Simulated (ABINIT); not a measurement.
**Phonons q calculation, with input and output: WB2 (part 1 of 3)**

- system: WB2 (P6/mmm, 3 atoms in the cell)
- method: Kohn-Sham DFT of a periodic cell, PBEsol, PseudoDojo NC SR PBEsol v0.4.1 standard, no spin polarisation (ABINIT 10.8.3)

The structure derives from an entry of the Crystallography Open Database.

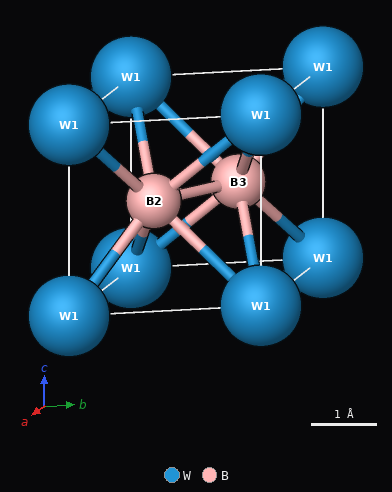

Fig. 1: The structure as given in the input (ball-and-stick view of the cell of the calculation, seen slightly off an axis; atoms are numbered from 1 in the order of the input). An atom can appear more than once, as a periodic image.

Key numbers:

| quantity | value |
| --- | --- |
| outcome | converged |
| space group (tolerance 0.01 Å) | P6/mmm (191) |
| electrons treated | 20 |
| free energy | −2223.4365 eV |
| Fermi energy | 19.795 eV |
| pressure | 30.40 GPa |
| largest force (length of the vector) | under 0.001 eV/Å |
| hardware | 4 threads of Arm Neoverse N1, 24 GiB of memory available, shared host |
| wall time | 13 min (CPU time 52 min) |
| peak memory | 1 GiB |

Remarks:

Further notes kept with the run: chneut/=0 not allowed with q/=0 => chneut reset to 0 locally; asr/=0 not allowed with q/=0 => asr reset to 0 locally. Points of doubt noted for this run: k mesh coarse for metal response. Spin–orbit coupling is left out, which matters for W. The cell is under a pressure of 30 GPa at this level, so it is not at its volume of zero pressure.

The input:
```
# Datasets
ndtset 3

# Pseudopotentials
pp_dirpath "./"
pseudos "W.upf, B.upf"

# Structure
acell 3.02 3.02 3.05 Angstrom
rprim
     1.0000000000     0.0000000000     0.0000000000
    -0.5000000000     0.8660254038     0.0000000000
     0.0000000000     0.0000000000     1.0000000000
ntypat 2
znucl 74 5
natom 3
typat 1 2 2
xred
            0.0            0.0            0.0
            2/3            1/3            1/2
            1/3            2/3            1/2

# Plane-wave basis
ecut 34.0

# k points
ngkpt 8 8 8
nshiftk 1
shiftk 0.0 0.0 0.5

# Exchange and correlation
ixc -116133

# Bands and occupations
nband 18
occopt 3
tsmear 0.05 eV

# SCF cycle
nstep 80

# Output
prteig 0
prtebands 0
prtwf 0
prtden 0
prtpot 0

# Dataset 1: ground state
kptopt1 1
tolvrs1 1.0e-15
prtwf1 1
tolwfr1 1.0e-14
nbdbuf1 4
nline1 6

# Dataset 2: atomic displacements at q = 0.0 0.0 0.5
rfphon2 1
rfatpol2 1 3
rfdir2 1 1 1
getwfk2 1
kptopt2 3
nqpt2 1
qpt2 0.0 0.0 1/2
tolvrs2 1.0e-9

# Dataset 3: atomic displacements at q = 0.5 0.0 0.0
rfphon3 1
rfatpol3 1 3
rfdir3 1 1 1
getwfk3 1
kptopt3 3
nqpt3 1
qpt3 1/2 0.0 0.0
tolvrs3 1.0e-9
```

Launched with:
```bash
mpirun --bind-to none -np 4 abinit run.abi > log 2>&1
```

Output:
```
.Version 10.8.3 of ABINIT
 DATASET    1 : space group P6/m m m (#191); Bravais hP (primitive hexag.)
================================================================================
 Values of the parameters that define the memory need for DATASET  1.
     intxc =       0    ionmov =       0      iscf =       7    lmnmax =       8
     lnmax =       8     mgfft =      32  mpssoang =       4    mqgrid =    3001
     natom =       3  nloc_mem =       1    nspden =       1   nspinor =       1
    nsppol =       1      nsym =      24    n1xccc =    2501    ntypat =       2
    occopt =       3   xclevel =       2
       mpw =        1563          nfft =       28800          nkpt =          40
================================================================================
================================================================================

 DATASET    2 : space group P6/m m m (#191); Bravais hP (primitive hexag.)
================================================================================
 Values of the parameters that define the memory need for DATASET  2 (RF).
     intxc =       0      iscf =       7    lmnmax =       8     lnmax =       8
     mgfft =      32  mpssoang =       4    mqgrid =    3001     natom =       3
  nloc_mem =       1    nspden =       1   nspinor =       1    nsppol =       1
      nsym =      24    n1xccc =    2501    ntypat =       2    occopt =       3
   xclevel =       2
      nfft =       28800          nkpt =         512
================================================================================
================================================================================

 DATASET    3 : space group P6/m m m (#191); Bravais hP (primitive hexag.)
================================================================================
 Values of the parameters that define the memory need for DATASET  3 (RF).
     intxc =       0      iscf =       7    lmnmax =       8     lnmax =       8
     mgfft =      32  mpssoang =       4    mqgrid =    3001     natom =       3
  nloc_mem =       1    nspden =       1   nspinor =       1    nsppol =       1
      nsym =      24    n1xccc =    2501    ntypat =       2    occopt =       3
   xclevel =       2
      nfft =       28800          nkpt =         512
================================================================================
================================================================================

--------------------------------------------------------------------------------
------------- Echo of variables that govern the present computation ------------
--------------------------------------------------------------------------------
 -outvars: echo values of preprocessed input variables --------
            acell      5.7069729002E+00  5.7069729002E+00  5.7636646840E+00 Bohr
              amu      1.83850000E+02  1.08110000E+01
             ecut      3.40000000E+01 Hartree
           getwfk1          0
           getwfk2          1
           getwfk3          1
              ixc     -116133
           jdtset        1    2    3
                       outvar_i_n : Printing only first  50 k-points.
           kptopt1          1
           kptopt2          3
           kptopt3          3
         kptrlatt        8    0    0      0    8    0      0    0    8
          kptrlen      4.56557832E+01
            natom           3
            nband1         18
            nband2         18
            nband3         18
           nbdbuf1          4
           nbdbuf2          2
           nbdbuf3          2
           ndtset           3
            ngfft          30      30      32
             nkpt1         40
             nkpt2        512
             nkpt3        512
            nline1          6
            nline2          4
            nline3          4
             nqpt1          0
             nqpt2          1
             nqpt3          1
            nstep          80
             nsym          24
           ntypat           2
                       prtocc : prtvol=0, do not print more k-points.
                       prtocc : prtvol=0, do not print more k-points.
           occopt           3
        optdriver1          0
        optdriver2          1
        optdriver3          1
           prtden           0
        prtebands           0
           prteig           0
            prtwf1          1
            prtwf2          0
            prtwf3          0
              qpt1     0.00000000E+00  0.00000000E+00  0.00000000E+00
              qpt2     0.00000000E+00  0.00000000E+00  5.00000000E-01
              qpt3     5.00000000E-01  0.00000000E+00  0.00000000E+00
           rfphon1          0
           rfphon2          1
           rfphon3          1
            rprim      1.0000000000E+00  0.0000000000E+00  0.0000000000E+00
                      -5.0000000000E-01  8.6602540380E-01  0.0000000000E+00
                       0.0000000000E+00  0.0000000000E+00  1.0000000000E+00
           shiftk      0.00000000E+00  0.00000000E+00  5.00000000E-01
          spgroup         191
           tolvrs1     1.00000000E-15
           tolvrs2     1.00000000E-09
           tolvrs3     1.00000000E-09
           tolwfr1     1.00000000E-14
           tolwfr2     0.00000000E+00
           tolwfr3     0.00000000E+00
           tsmear      1.83746611E-03 Hartree
            typat      1  2  2
                       outvars : Printing only first  50 k-points.
           xangst      0.0000000000E+00  0.0000000000E+00  0.0000000000E+00
                       1.5100000000E+00  8.7179890649E-01  1.5250000000E+00
                       2.2452737528E-17  1.7435978130E+00  1.5250000000E+00
            xcart      0.0000000000E+00  0.0000000000E+00  0.0000000000E+00
                       2.8534864501E+00  1.6474611701E+00  2.8818323420E+00
                       4.2429524704E-17  3.2949223403E+00  2.8818323420E+00
             xred      0.0000000000E+00  0.0000000000E+00  0.0000000000E+00
                       6.6666666667E-01  3.3333333333E-01  5.0000000000E-01
                       3.3333333333E-01  6.6666666667E-01  5.0000000000E-01
            znucl       74.00000    5.00000

================================================================================

 chkinp: Checking input parameters for consistency, jdtset=   1.

 chkinp: Checking input parameters for consistency, jdtset=   2.

 chkinp: Checking input parameters for consistency, jdtset=   3.

================================================================================
== DATASET  1 ==================================================================

--- !DatasetInfo
iteration_state: {dtset: 1, }
dimensions: {natom: 3, nkpt: 40, mband: 18, nsppol: 1, nspinor: 1, nspden: 1, mpw: 1563, }
cutoff_energies: {ecut:  34.0, pawecutdg:  -1.0, }
electrons: {nelect:   2.00000000E+01, charge:   0.00000000E+00, occopt:   3.00000000E+00, tsmear:   1.83746611E-03, }
meta: {optdriver: 0, ionmov: 0, optcell: 0, iscf: 7, paral_kgb: 0, }
...

 Real(R)+Recip(G) space primitive vectors, cartesian coordinates (Bohr,Bohr^-1):
 R(1)=  5.7069729  0.0000000  0.0000000  G(1)=  0.1752242  0.1011658  0.0000000
 R(2)= -2.8534865  4.9423835  0.0000000  G(2)=  0.0000000  0.2023315  0.0000000
 R(3)=  0.0000000  0.0000000  5.7636647  G(3)=  0.0000000  0.0000000  0.1735007
 Unit cell volume ucvol=  1.6257021E+02 bohr^3
 Angles (23,13,12)=  9.00000000E+01  9.00000000E+01  1.20000000E+02 degrees

 getcut: wavevector=  0.0000  0.0000  0.0000  ngfft=  30  30  32
         ecut(hartree)=     34.000   => boxcut(ratio)=   2.00416

--- Pseudopotential description ------------------------------------------------
- pspini: atom type   1  psp file is ./W.upf
  74.00000  14.00000  180301                  znucl, zion, pspdat
12 -116133 3 -1 1396                          pspcod,pspxc,lmax,lloc,mmax
     nproj     2     2     2     2

- pspini: atom type   2  psp file is ./B.upf
   5.00000   3.00000  180301                  znucl, zion, pspdat
12 -116133 1 -1 1534                          pspcod,pspxc,lmax,lloc,mmax
     nproj     2     2     0     0

   3.58335207E+02                                ecore*ucvol(ha*bohr**3)
--------------------------------------------------------------------------------

================================================================================

--- !BeginCycle
iteration_state: {dtset: 1, }
solver: {iscf: 7, nstep: 80, nline: 6, wfoptalg: 0, }
tolerances: {tolwfr: 1.00E-14, tolvrs: 1.00E-15, }
...

     iter   Etot(hartree)      deltaE(h)  residm     vres2
 ETOT  1  -81.556889195524    -8.156E+01 3.741E-02 5.440E+02
 ETOT  2  -81.576946659673    -2.006E-02 5.670E-05 5.401E+02
 ETOT  3  -81.709517946341    -1.326E-01 2.293E-03 1.046E+00
 ETOT  4  -81.709773948394    -2.560E-04 5.540E-06 3.682E-02
 ETOT  5  -81.709782640037    -8.692E-06 1.811E-07 3.071E-03
 ETOT  6  -81.709783311911    -6.719E-07 1.792E-08 2.534E-05
 ETOT  7  -81.709783318390    -6.479E-09 1.684E-10 1.674E-06
 ETOT  8  -81.709783318771    -3.811E-10 8.955E-12 1.940E-09
 ETOT  9  -81.709783318771     5.258E-13 2.543E-14 3.507E-12
 ETOT 10  -81.709783318771    -4.547E-13 9.566E-15 1.226E-13
 ETOT 11  -81.709783318771     7.105E-13 9.528E-15 1.020E-14
 ETOT 12  -81.709783318772    -1.251E-12 9.511E-15 2.853E-17

 At SCF step   12  max residual=  9.51E-15 < tolwfr=  1.00E-14 AND vres2   =  2.85E-17 < tolvrs=  1.00E-15 =>converged.

 Cartesian components of stress tensor (hartree/bohr^3)
  sigma(1 1)= -8.48728109E-04  sigma(3 2)=  0.00000000E+00
  sigma(2 2)= -8.48728109E-04  sigma(3 1)=  0.00000000E+00
  sigma(3 3)= -1.40284908E-03  sigma(2 1)=  0.00000000E+00

--- !ResultsGS
iteration_state: {dtset: 1, }
comment   : Summary of ground state results
lattice_vectors:
- [  5.7069729,   0.0000000,   0.0000000, ]
- [ -2.8534865,   4.9423835,   0.0000000, ]
- [  0.0000000,   0.0000000,   5.7636647, ]
lattice_lengths: [   5.70697,    5.70697,    5.76366, ]
lattice_angles: [ 90.000,  90.000, 120.000, ] # degrees, (23, 13, 12)
lattice_volume:   1.6257021E+02
convergence: {deltae: -1.251E-12, res2:  2.853E-17, residm:  9.511E-15, diffor: null, }
etotal    :  -8.17097833E+01
entropy   :   0.00000000E+00
fermie    :   7.27460843E-01
cartesian_stress_tensor: # hartree/bohr^3
- [ -8.48728109E-04,   0.00000000E+00,   0.00000000E+00, ]
- [  0.00000000E+00,  -8.48728109E-04,   0.00000000E+00, ]
- [  0.00000000E+00,   0.00000000E+00,  -1.40284908E-03, ]
pressure_GPa:   3.0405E+01
xred      :
- [  0.0000E+00,   0.0000E+00,   0.0000E+00,  W]
- [  6.6667E-01,   3.3333E-01,   5.0000E-01,  B]
- [  3.3333E-01,   6.6667E-01,   5.0000E-01,  B]
cartesian_forces: # hartree/bohr
- [  3.93180598E-30,   2.27002924E-30,  -0.00000000E+00, ]
- [  3.93180598E-30,   2.27002924E-30,  -0.00000000E+00, ]
- [ -7.86361197E-30,  -4.54005849E-30,  -0.00000000E+00, ]
force_length_stats: {min:   4.54005849E-30, max:   9.08011697E-30, mean:   6.05341131E-30, }
...

 Integrated electronic density in atomic spheres:
 ------------------------------------------------
 Atom  Sphere_radius  Integrated_density
    1        2.00000         10.32264407
    2        2.00000          3.02516045
    3        2.00000          3.02516045
================================================================================

 ----iterations are completed or convergence reached----

 Mean square residual over all n,k,spin=   20.081E-16; max=  95.106E-16
 reduced coordinates (array xred) for    3 atoms
       0.000000000000      0.000000000000      0.000000000000
       0.666666666667      0.333333333333      0.500000000000
       0.333333333333      0.666666666667      0.500000000000
 rms dE/dt=  2.2439E-29; max dE/dt=  6.7316E-29; dE/dt below (all hartree)
    1       0.000000000000      0.000000000000      0.000000000000
    2       0.000000000000      0.000000000000      0.000000000000
    3       0.000000000000      0.000000000000      0.000000000000

 cartesian coordinates (angstrom) at end:
    1      0.00000000000000     0.00000000000000     0.00000000000000
    2      1.51000000000000     0.87179890649200     1.52500000000000
    3      0.00000000000000     1.74359781298400     1.52500000000000

 cartesian forces (hartree/bohr) at end:
    1      0.00000000000000     0.00000000000000    -0.00000000000000
    2      0.00000000000000     0.00000000000000    -0.00000000000000
    3     -0.00000000000000    -0.00000000000000    -0.00000000000000
 frms,max,avg= 3.7069422E-30 7.8636120E-30   0.000E+00  0.000E+00  0.000E+00 h/b
```
